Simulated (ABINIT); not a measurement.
# In2Pt (Damiaoite) (Fm-3m) in ABINIT: convergence with smearing width

Aim: find how far smearing width must go before the results for In2Pt (Damiaoite) settle, at PBE. This setting moves, with any that are tied to it; all else stays.

Program: ABINIT 10.8.3 (patched build). These are calculated values, not measurements. Logs are shortened: lines on timing, memory, paths and dates and some standing lists are left out, and cuts for length are marked. The log counts tension as positive stress, the text compression.

## Step 1: The crystal as given

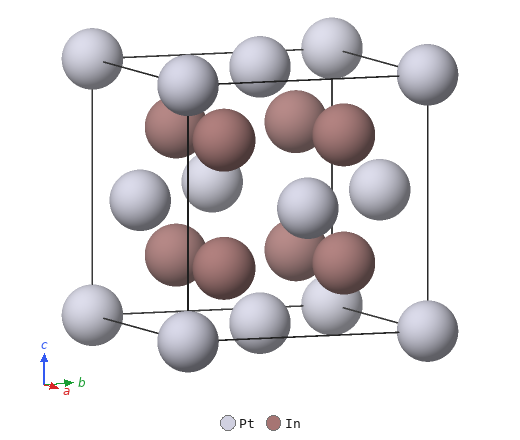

The structure, seen slightly off an axis (platinum light grey, indium brown).

## Step 2: With smearing width 0.272 eV

Contents of run.abi:

```
# Pseudopotentials
pp_dirpath "./"
pseudos "Pt.LDA_PW-JTH.xml, In.LDA_PW-JTH.xml"

# Structure
acell 3*1.0
rprim
     0.0000000000     6.0131085286     6.0131085286
     6.0131085286     0.0000000000     6.0131085286
     6.0131085286     6.0131085286     0.0000000000
ntypat 2
znucl 78 49
natom 3
typat 1 2 2
xred
     0.0000000000     0.0000000000     0.0000000000
     0.7500000000     0.7500000000     0.7500000000
     0.2500000000     0.2500000000     0.2500000000

# Plane-wave basis
ecut 22.0
pawecutdg 44.0
pawxcdev 0

# k points
kptopt 1
ngkpt 7 7 7
nshiftk 1
shiftk 0.0 0.0 0.0

# Exchange and correlation
ixc 11

# Bands and occupations
nband 22
occopt 6
tsmear 0.272 eV

# SCF cycle
nstep 100
tolvrs 1.0e-9

# Output
iomode 3
prtwf 0
prtden 0
prteig 0
prtebands 0
enunit 1
```

Potentials or basis: JTH PAW LDA v2.0.

Run with:

```console
> abinit run.abi > log 2>&1
```

Run time: 50 s. Hardware: 1 thread of Arm Neoverse V2, shared host; peak memory 0.15 GiB.

The run converged. Its results:

- Free energy: -3895.9611 eV
- Pressure: 5.2 GPa
- Band gap on the k mesh: none (metal or under the smearing width)
- Valence electrons inside the program's atomic spheres: Pt 8.72; In 11.21

## Step 3: With smearing width 0.2 eV

run.abi: that of step 2 with these lines changed.

```diff
@@ -36,3 +36,3 @@
 occopt 6
-tsmear 0.272 eV
+tsmear 0.2 eV
```

Potentials or basis: JTH PAW LDA v2.0.

Run with:

```console
> abinit run.abi > log 2>&1
```

It took 50 s on 1 thread of Arm Neoverse V2, shared host; peak memory 0.15 GiB.

It converged, with:

```
Free energy                                           : -3895.9593 eV
Pressure                                              : 5.3 GPa
Band gap on the k mesh                                : none (metal or under the smearing width)
Valence electrons inside the program's atomic spheres : Pt 8.73; In 11.21
```

## Step 4: With smearing width 0.136 eV

run.abi: that of step 3 with these lines changed.

```diff
@@ -36,3 +36,3 @@
 occopt 6
-tsmear 0.2 eV
+tsmear 0.136 eV
```

Run with:

```console
> abinit run.abi > log 2>&1
```

Run time: 47 s. Hardware: 1 thread of Arm Neoverse V2, shared host; peak memory 0.15 GiB.

The run converged. Its results:

```yaml
Free_energy: -3895.9586 eV
Pressure: 5.3 GPa
Band_gap_on_the_k_mesh: none (metal or under the smearing width)
Valence_electrons_inside_the_program's_atomic_spheres: Pt 8.73; In 11.21
```

## Step 5: With smearing width 0.1 eV

run.abi: that of step 4 with these lines changed.

```diff
@@ -36,3 +36,3 @@
 occopt 6
-tsmear 0.136 eV
+tsmear 0.1 eV
```

Run with:

```console
> abinit run.abi > log 2>&1
```

It took 48 s on 1 thread of Arm Neoverse V2, shared host; peak memory 0.15 GiB.

Results (log left out):

```
Free energy                                           : -3895.9586 eV
Pressure                                              : 5.4 GPa
Band gap on the k mesh                                : none (metal or under the smearing width)
Valence electrons inside the program's atomic spheres : Pt 8.73; In 11.21
```

## Step 6: With smearing width 0.05 eV

run.abi: that of step 5 with these lines changed.

```diff
@@ -36,3 +36,3 @@
 occopt 6
-tsmear 0.1 eV
+tsmear 0.05 eV
```

Potentials or basis: JTH PAW LDA v2.0.

Run with:

```console
> abinit run.abi > log 2>&1
```

Run time: 45 s. Hardware: 1 thread of Arm Neoverse V2, shared host; peak memory 0.15 GiB.

Results (log left out):

```yaml
Free_energy: -3895.9579 eV
Pressure: 5.3 GPa
Band_gap_on_the_k_mesh: none (metal or under the smearing width)
Valence_electrons_inside_the_program's_atomic_spheres: Pt 8.73; In 11.21
```

## Step 7: With smearing width 0.025 eV

run.abi: that of step 6 with these lines changed.

```diff
@@ -36,3 +36,3 @@
 occopt 6
-tsmear 0.05 eV
+tsmear 0.025 eV
```

Run with:

```console
> abinit run.abi > log 2>&1
```

Wall time 47 s (1 thread of Arm Neoverse V2, shared host); peak memory 0.15 GiB.

The run converged. Its results:

```
Free energy                                           : -3895.9573 eV
Pressure                                              : 5.3 GPa
Band gap on the k mesh                                : none (metal or under the smearing width)
Valence electrons inside the program's atomic spheres : Pt 8.73; In 11.21
```

## Step 8: With smearing width 0.01 eV

run.abi: that of step 7 with these lines changed.

```diff
@@ -36,3 +36,3 @@
 occopt 6
-tsmear 0.025 eV
+tsmear 0.01 eV
```

Potentials or basis: JTH PAW LDA v2.0.

Run with:

```console
> abinit run.abi > log 2>&1
```

run.abo:

```text
.Version 10.8.3 of ABINIT
 Symmetries : space group Fm -3 m (#225); Bravais cF (face-center cubic)
================================================================================
 Values of the parameters that define the memory need of the present run
     intxc =       0    ionmov =       0      iscf =      17    lmnmax =      18
     lnmax =       6     mgfft =      36  mpssoang =       3    mqgrid =    3001
     natom =       3  nloc_mem =       2    nspden =       1   nspinor =       1
    nsppol =       1      nsym =      48    n1xccc =       1    ntypat =       2
    occopt =       6   xclevel =       2
       mpw =        2156          nfft =       46656          nkpt =          20
 PAW method is used; the additional fine FFT grid is defined by:
   mgfftf=        54    nfftf =    157464
================================================================================
================================================================================

--------------------------------------------------------------------------------
------------- Echo of variables that govern the present computation ------------
--------------------------------------------------------------------------------
 -outvars: echo values of preprocessed input variables --------
            acell      1.0000000000E+00  1.0000000000E+00  1.0000000000E+00 Bohr
              amu      1.95080000E+02  1.14820000E+02
             ecut      2.20000000E+01 Hartree
           enunit           1
              ixc          11
         kptrlatt        7    0    0      0    7    0      0    0    7
          kptrlen      5.95267374E+01
            natom           3
            nband          22
            ngfft          36      36      36
          ngfftdg          54      54      54
             nkpt          20
            nstep         100
             nsym          48
           ntypat           2
           occopt           6
        pawecutdg      4.40000000E+01 Hartree
         pawxcdev           0
           prtden           0
        prtebands           0
           prteig           0
            prtwf           0
            rprim      0.0000000000E+00  6.0131085286E+00  6.0131085286E+00
                       6.0131085286E+00  0.0000000000E+00  6.0131085286E+00
                       6.0131085286E+00  6.0131085286E+00  0.0000000000E+00
          spgroup         225
           tolvrs      1.00000000E-09
           tsmear      3.67493222E-04 Hartree
            typat      1  2  2
           useylm           1
           xangst      0.0000000000E+00  0.0000000000E+00  0.0000000000E+00
                       4.7729999968E+00  4.7729999968E+00  4.7729999968E+00
                       1.5909999989E+00  1.5909999989E+00  1.5909999989E+00
            xcart      0.0000000000E+00  0.0000000000E+00  0.0000000000E+00
                       9.0196627929E+00  9.0196627929E+00  9.0196627929E+00
                       3.0065542643E+00  3.0065542643E+00  3.0065542643E+00
             xred      0.0000000000E+00  0.0000000000E+00  0.0000000000E+00
                       7.5000000000E-01  7.5000000000E-01  7.5000000000E-01
                       2.5000000000E-01  2.5000000000E-01  2.5000000000E-01
            znucl       78.00000   49.00000

================================================================================

[... 143 lines left out ...]
    3      1.59099999893144     1.59099999893144     1.59099999893144

 cartesian forces (hartree/bohr) at end:
    1      0.00000000000000    -0.00000000000000     0.00000000000000
    2     -0.00000000000000     0.00000000000000     0.00000000000000
    3     -0.00000000000000     0.00000000000000    -0.00000000000000
 frms,max,avg= 1.3020391E-30 2.6821107E-30   0.000E+00  0.000E+00  0.000E+00 h/b

 cartesian forces (eV/Angstrom) at end:
    1      0.00000000000000    -0.00000000000000     0.00000000000000
    2     -0.00000000000000     0.00000000000000     0.00000000000000
    3     -0.00000000000000     0.00000000000000    -0.00000000000000
 frms,max,avg= 6.6953545E-29 1.3791968E-28   0.000E+00  0.000E+00  0.000E+00 e/A
 length scales=  1.000000000000  1.000000000000  1.000000000000 bohr
              =  0.529177210544  0.529177210544  0.529177210544 angstroms
 Fermi (or HOMO) energy (eV) =   6.99617   Average Vxc (eV)= -10.80808
 Eigenvalues (   eV  ) for nkpt=  20  k points:
 kpt#   1, nband= 22, wtk=  0.00292, kpt=  0.0000  0.0000  0.0000 (reduced coord)
  -7.81663   -7.81663   -7.63038   -7.63038   -7.63038   -7.30458   -7.30458   -7.30458
  -7.07077   -7.07077   -2.99782    2.71088    2.71088    2.71088    4.08027    4.08027
   8.01957   11.40167   11.40167   11.41336   11.73428   11.73428
 prteigrs : prtvol=0 or 1, do not print more k-points.

--- !EnergyTerms
iteration_state     : {dtset: 1, }
comment             : Components of total free energy in Hartree
kinetic             :  3.57423237701203E+01
hartree             :  4.19297163345769E+01
xc                  : -1.80059153865256E+01
Ewald energy        : -1.16142341131387E+02
psp_core            :  6.65274743593021E+00
local_psp           : -1.19243439917455E+02
PAW spherical_terms :  2.58931494367799E+01
internal            : -1.43173759457960E+02
'-kT*entropy'       : -9.14764301909882E-06
total_energy        : -1.43173768605603E+02
total_energy_eV     : -3.89595671781978E+03
...

--- !EnergyTermsDC
iteration_state     : {dtset: 1, }
comment             : '"Double-counting" decomposition of free energy'
band_energy         : -3.63032024747289E+00
Ewald energy        : -1.16142341131387E+02
psp_core            :  6.65274743593021E+00
xc_dc               : -4.71169787232702E+01
PAW spherical_terms :  1.70631272959141E+01
internal            : -1.43173765370286E+02
'-kT*entropy'       : -9.14764301909882E-06
total_energy_dc     : -1.43173774517929E+02
total_energy_dc_eV  : -3.89595687870235E+03
...

--- !EnergyTermsWithPAWCore
iteration_state     : {dtset: 1, }
comment             : 'Components of total free energy, including PAW core contributions'
Total energy        : -3.01770547242990E+04
Total energy DC     : -3.01770547302113E+04
Total energy (eV)   : -8.21159491869005E+05
Total energy DC (eV): -8.21159492029887E+05
...

 Cartesian components of stress tensor (hartree/bohr^3)
  sigma(1 1)= -1.81666323E-04  sigma(3 2)=  0.00000000E+00
  sigma(2 2)= -1.81666323E-04  sigma(3 1)=  0.00000000E+00
  sigma(3 3)= -1.81666323E-04  sigma(2 1)=  0.00000000E+00

-Cartesian components of stress tensor (GPa)         [Pressure=  5.3448E+00 GPa]
- sigma(1 1)= -5.34480775E+00  sigma(3 2)=  0.00000000E+00
- sigma(2 2)= -5.34480775E+00  sigma(3 1)=  0.00000000E+00
- sigma(3 3)= -5.34480775E+00  sigma(2 1)=  0.00000000E+00

== END DATASET(S) ==============================================================
================================================================================

 -outvars: echo values of variables after computation  --------
            acell      1.0000000000E+00  1.0000000000E+00  1.0000000000E+00 Bohr
           etotal     -1.4317377452E+02
            fcart      2.6821107376E-30 -1.0495215930E-30  1.0495215930E-30
                      -1.8658161653E-30  6.9968106199E-31  0.0000000000E+00
                      -8.1629457233E-31  3.4984053100E-31 -1.0495215930E-30
            rprim      0.0000000000E+00  6.0131085286E+00  6.0131085286E+00
                       6.0131085286E+00  0.0000000000E+00  6.0131085286E+00
                       6.0131085286E+00  6.0131085286E+00  0.0000000000E+00
           strten     -1.8166632296E-04 -1.8166632296E-04 -1.8166632296E-04
                       0.0000000000E+00  0.0000000000E+00  0.0000000000E+00
           xangst      0.0000000000E+00  0.0000000000E+00  0.0000000000E+00
                       4.7729999968E+00  4.7729999968E+00  4.7729999968E+00
                       1.5909999989E+00  1.5909999989E+00  1.5909999989E+00
             xred      0.0000000000E+00  0.0000000000E+00  0.0000000000E+00
                       7.5000000000E-01  7.5000000000E-01  7.5000000000E-01
                       2.5000000000E-01  2.5000000000E-01  2.5000000000E-01
 Calculation completed.
```

Wall time 48 s (1 thread of Arm Neoverse V2, shared host); peak memory 0.15 GiB.

Results:

```yaml
Free_energy: -3895.9569 eV
Pressure: 5.3 GPa
Band_gap_on_the_k_mesh: none (metal or under the smearing width)
Valence_electrons_inside_the_program's_atomic_spheres: Pt 8.73; In 11.21
```

## Step 9: Summary

| smearing width | energy less the tightest run (meV/atom) | pressure (GPa) | SCF cycles | CPU time (s) | peak memory (GiB) |
| --- | --- | --- | --- | --- | --- |
| 0.272 eV | -1.39 | 5.22 | 19 | 50 | 0.15 |
| 0.2 eV | -0.79 | 5.28 | 19 | 50 | 0.15 |
| 0.136 eV | -0.56 | 5.34 | 18 | 47 | 0.15 |
| 0.1 eV | -0.59 | 5.36 | 18 | 48 | 0.15 |
| 0.05 eV | -0.33 | 5.34 | 17 | 45 | 0.15 |
| 0.025 eV | -0.12 | 5.34 | 18 | 47 | 0.15 |
| 0.01 eV | 0.00 | 5.34 | 18 | 48 | 0.15 |

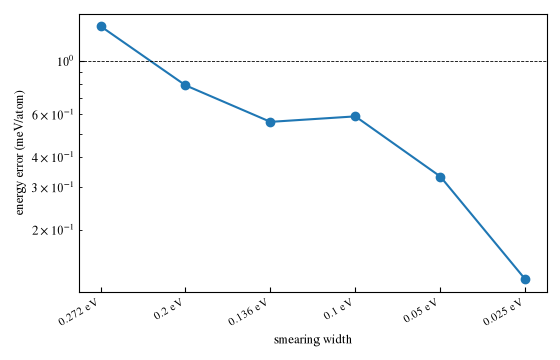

Size of the energy error against the tightest run, which is left out; errors under 0.01 meV/atom are drawn at 0.01, and the dashed line marks 1 meV/atom.

Against the tightest run, the energy stays within 1 meV/atom from 0.2 eV on; the pressure stays within 0.1 GPa from 0.2 eV on. Narrower smearing needs a denser k mesh, so at a fixed mesh the narrowest width isn't the most accurate. The tightest run that finished is the yardstick and may itself not be fully converged.

Caveats: the PAW data sets were made with another functional, which shifts forces and pressure a little.
